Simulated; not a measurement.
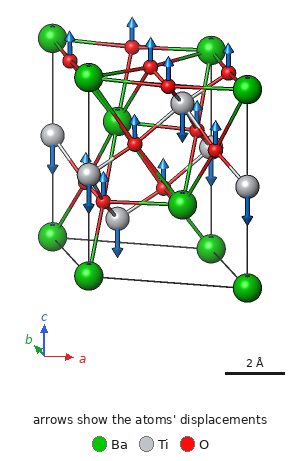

Lattice vibrations of crystalline BaTiO₃, space group R3m (No. 160), at the zone centre. The optical levels lie at 151 (×2), 156, 197 (×2), 254, 269, 281 (×2), 456 (×2), 497 cm⁻¹. One mode is drawn. The blue arrows give the relative displacements of the atoms. The picture is a ball-and-stick view of the conventional cell (3 times the calculation's cell), seen slightly off an axis. Lengths and directions refer to the drawn axes.

Level of theory: DFT PBE+U, scalar-relativistic, plane waves, PAW. Set-up: plane-wave cutoff 420 eV; k-point mesh 6 × 6 × 6; occupations fixed; U Ti 4.0 eV; no spin polarisation.

Frequencies are those without the non-analytic (LO–TO) term.

**Which of these frequencies is the drawn mode's?**

The level at 254 cm⁻¹. This is the A₁ mode, optical level 4 of 8, counted from below, infrared- and Raman-active by symmetry. The Ti sublattice moves against the O and Ba sublattices, along c; the kinetic energy is shared as Ti 60 %, O 39 %, Ba 1 %. Its infrared intensity is 42 (D/Å)²/amu.

Time and hardware: a run of the PBE+U phonon calculation behind this took 4.6 min on 2 threads of Arm Neoverse V1, with a peak memory of 1.3 GiB. The command was `dft run input.yaml --threads 2 --pin off --max-ram 7168MiB --backend cpu --events-out ev --progress --plain --runs-dir out`. The host was shared, and the program was a development build.
